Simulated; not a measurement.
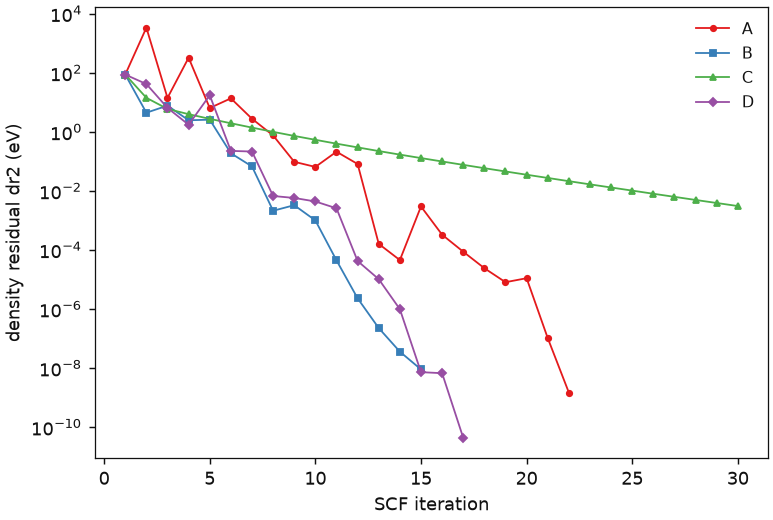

The same cell was run with different SCF settings; each curve is one run.
The run: NiSbS (P2_13, 12 atoms in the cell), by DFT, PBE+U, PAW, plane waves, scalar-relativistic; cutoff 420 eV, 4×4×4 k-mesh, Fermi–Dirac smearing of 0.05 eV, collinear spins, U = 2.1 eV on Ni d.

A: Broyden, beta 1.0, history 16, no preconditioner
B: default SCF settings
C: linear mixing, beta 0.2, Kerker
D: MSR1 mixing, preconditioner ldos

**How did each run end?**

Run B converged in 15 iterations. Run D converged in 17 iterations. Run A converged in 22 iterations. Run C stopped unconverged after 30 (slow but unfinished convergence).

**Which is quickest by iteration count?**

Run B (default SCF settings), with 15 against 17 for the next.

The converged runs agree in energy within 1 meV per atom.

Time and hardware: 4 timed runs behind this (inputs of 12 atoms; 1 unconverged or failed) lasted 21 to 32 s of wall time each, on 2 threads (processor not recorded). The program was a development build.
